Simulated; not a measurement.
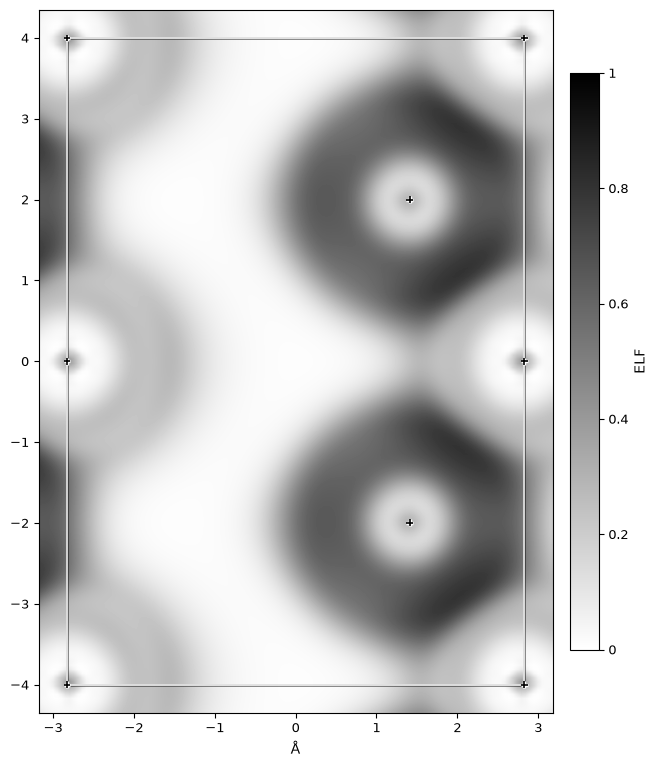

The electron localisation function on a plane through atoms (crosses mark nuclei in the plane).

The calculation used an electronic-structure code, DFT r2SCAN, scalar-relativistic, plane waves, PAW.

Candidates:
A. MnIr, a = 2.73 Å, b = 2.73 Å, c = 3.64 Å, α = 90.00°, β = 90.00°, γ = 90.00°. Space group P4/mmm; computed pressure about 5 GPa in this cell; spin-polarised.
B. GaAs, a = 5.65 Å, b = 5.65 Å, c = 5.65 Å, α = 90.00°, β = 90.00°, γ = 90.00°. Space group F-43m.
C. CaO, a = 4.70 Å, b = 4.70 Å, c = 4.70 Å, α = 90.00°, β = 90.00°, γ = 90.00°. Space group Fm-3m; changed on purpose from its base cell (volume × 0.94); computed pressure about 8 GPa in this cell.

Which system is this?

Answer. Candidate B: GaAs on the (101) plane of the conventional cell, which holds Ga and As. Ga–As (2.45 Å): the ELF peaks at about 0.80 between the atoms (a covalent bond).

Timing: 3 timed runs behind this (r2SCAN single point; inputs of 2 atoms) needed 4.6 s to 5.3 min of wall time each, on one thread of AMD EPYC (Zen 3) or Intel Xeon at 2.5 GHz (Skylake/Cascade Lake). The hosts were shared, so the times are rough. The program was a development build.
